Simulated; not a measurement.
Consider TiAl2.

Input file:

```
crystal:
  lattice:
    - [1.9503339404, -6.0262766716, 0.0]
    - [1.9503339404, 6.0262766716, 0.0]
    - [0.0, 0.0, 3.7340794788]
  atoms:
    - { symbol: Ti, position: [0.6562199824, 0.3437800176, 0.0] }
    - { symbol: Ti, position: [0.3437800176, 0.6562199824, 0.0] }
    - { symbol: Al, position: [0.0, 0.0, 0.0] }
    - { symbol: Al, position: [0.8270962382, 0.1729037618, 0.5] }
    - { symbol: Al, position: [0.1729037618, 0.8270962382, 0.5] }
    - { symbol: Al, position: [0.5, 0.5, 0.5] }
basis:
  ecutwfc: 420
kpoints:
  mp_grid: { grid: [14, 14, 12] }
hamiltonian:
  xc: pbesol
scf:
  occupations: { method: gaussian, width: 0.15 }
output:
  forces: true
  stress: true
  eigenvalues: true
  write_density: true
  write_potential: true
  elf: true
  volumetric_format: npy
```

Run with:

```sh
dft run input.yaml --threads 1 --pin off --max-ram 2560MiB --backend cpu --events-out ev --progress --plain --runs-dir out
```

Below, planes, directions and counts refer to the conventional cell (a = 3.90 Å, b = 12.05 Å, c = 3.73 Å, α = 90.00°, β = 90.00°, γ = 90.00°).

Space group Cmmm; changed on purpose from its base cell (strain -0.0600 x Voigt [0, 0, 1, 0, 0, 0], atoms carried along); computed pressure about 8 GPa in this cell; computed without spin polarisation.

Level of theory: DFT PBEsol, scalar-relativistic, plane waves, PAW.

Predict the valence pseudo-density and electron localisation function between the atoms.

Al–Al (2.70 Å): the density is about 0.26 e/Å³ at the midpoint; the ELF peaks at about 0.70 between the atoms.
Ti–Al (2.71 Å): the density is about 0.23 e/Å³ at the midpoint; the ELF is about 0.35 at the midpoint.

Metal or insulator at this level of theory?

It has no gap at the Fermi level in this calculation.

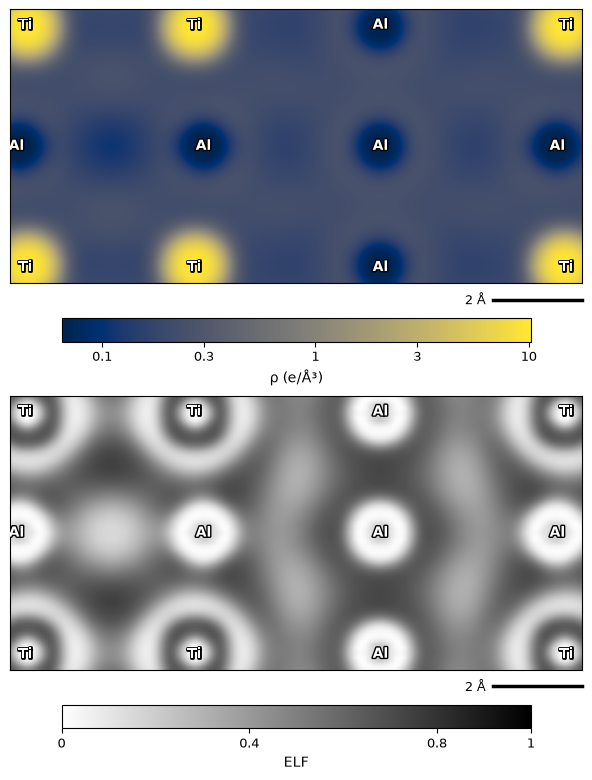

Computed valence pseudo-density and electron localisation function on the (101) plane of the conventional cell, in this order. 

Core electrons are frozen (PAW), and the valence fields are smoothed inside the atomic spheres.

Timing: the PBEsol single point behind this (6 atoms in its input) took 1.7 min (wall time) on one thread of Intel Xeon at 2.5 GHz (Skylake/Cascade Lake), with a peak memory of 0.85 GiB. The host was shared with other jobs. The program was a development build.
